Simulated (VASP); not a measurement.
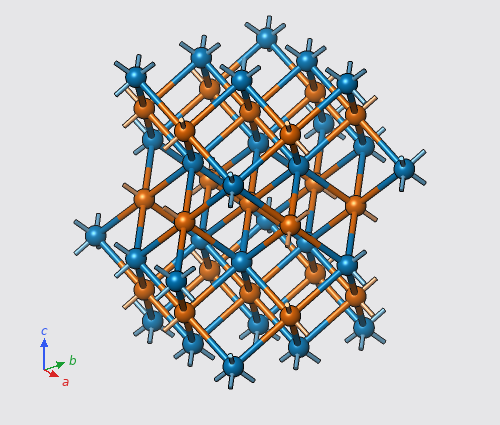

The picture shows a finite piece of the underlying net of a crystal structure, nodes on the atoms' positions. Nodes are coloured by topological kind. Edges to nodes outside the piece are drawn as stubs.

### Describe the net.

A binodal (6,6)-connected, three-periodic net. It is the nia net, known from NiAs.

### Give point symbol and coordination sequence of each kind of node.

6-connected node: 4^9.6^6, sequence 6, 18, 42, 74, 114, 162; 6-connected node: 4^12.6^3, sequence 6, 20, 42, 74, 114, 164.

The net was derived as follows. System TiSe (space group P6_3/mmc, No. 194); source of the atomic positions: an entry of the Crystallography Open Database, as set up for an electronic-structure calculation. Bonds are taken as Se–Ti below 2.9 Å. The graph is simplified in the usual way: terminal and isolated atoms are pruned, two-connected atoms become edges. Se is a 6-connected node; Ti is a 6-connected node, in the ratio 1:1.

The PBE single point behind this (4 atoms in its input) took 57 s of wall time on one MPI rank of Intel Xeon Platinum 8488C (Sapphire Rapids). Launch command: `mpirun -np 1 vasp_std > vasp.out`. The host was shared with other jobs.
